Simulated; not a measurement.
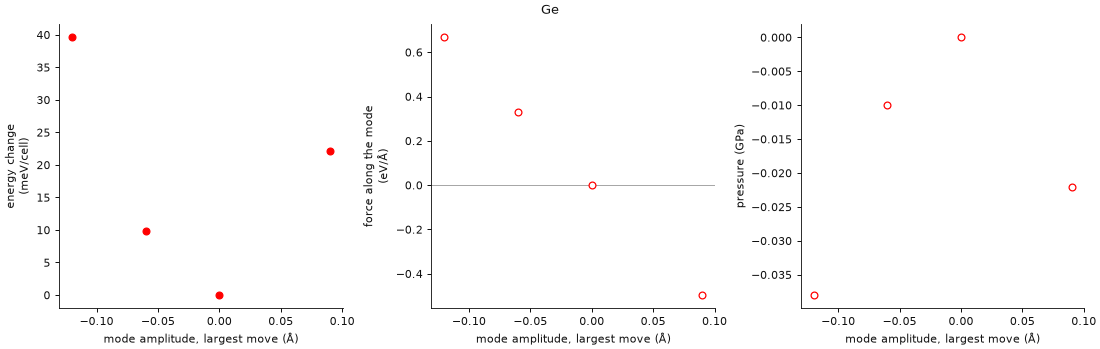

The picture above shows the energy change, force along the mode and pressure against mode amplitude for Ge, space group P6_3/mmc (No. 194).

Starting cell:
```xyz
8
Lattice="4.0035 0.0000 0.0000 -2.0017 3.4671 0.0000 0.0000 0.0000 13.1527" Properties=species:S:1:pos:R:3 pbc="T T T"
Ge    0.0000    0.0000    5.3510
Ge    0.0000    0.0000    7.8017
Ge    0.0000    0.0000   11.9273
Ge    0.0000    0.0000    1.2253
Ge    0.0000    2.3114    4.5260
Ge    2.0017    1.1557    8.6266
Ge    2.0017    1.1557   11.1024
Ge    0.0000    2.3114    2.0503
```

Displacement pattern for amplitude 1 (x, y, z for each atom, in the order of the cell):
| atom | x | y | z |
| --- | --- | --- | --- |
| Ge1 | 0.71 | 0.71 | 0.00 |
| Ge2 | 0.71 | 0.71 | 0.00 |
| Ge3 | −0.71 | −0.71 | 0.00 |
| Ge4 | −0.71 | −0.71 | 0.00 |
| Ge5 | 0.66 | 0.66 | 0.00 |
| Ge6 | 0.66 | 0.66 | 0.00 |
| Ge7 | −0.66 | −0.66 | 0.00 |
| Ge8 | −0.66 | −0.66 | 0.00 |

Method: a normal mode of the cell frozen into a crystal at growing amplitude, by plane-wave density functional theory with PAW datasets, free energies less that of the undisturbed cell, pressure positive in compression; scalar-relativistic. Level: r2SCAN, no spin polarisation.

- wave cutoff: 500 eV
- k mesh: 12×12×4
- occupations: Gaussian
- smearing width: 0.03 eV
- k shift: (0, 0, 0) (mesh steps)
- start: relaxed

The point at mode amplitude 0.03 Å is left out of the plot. What does the calculation give there?

```csv
"mode amplitude, largest move (Å)",energy change (meV/cell),force along the mode (eV/Å),pressure (GPa)
0.03,2.5,-0.16,-0.003
```

Time and hardware: 5 of the runs behind this (r2SCAN single point; inputs of 8 atoms) needed 56 s to 2.8 min of wall time each (median 2.6 min), on 2 threads of Arm Neoverse V1 or virtual AMD Turin (Zen 5). Launch command: `dft run input.yaml --threads 2 --pin off --max-ram 5120MiB --backend cpu --events-out ev --progress --plain --runs-dir out`. The hosts were shared with other jobs. The program was a development build.
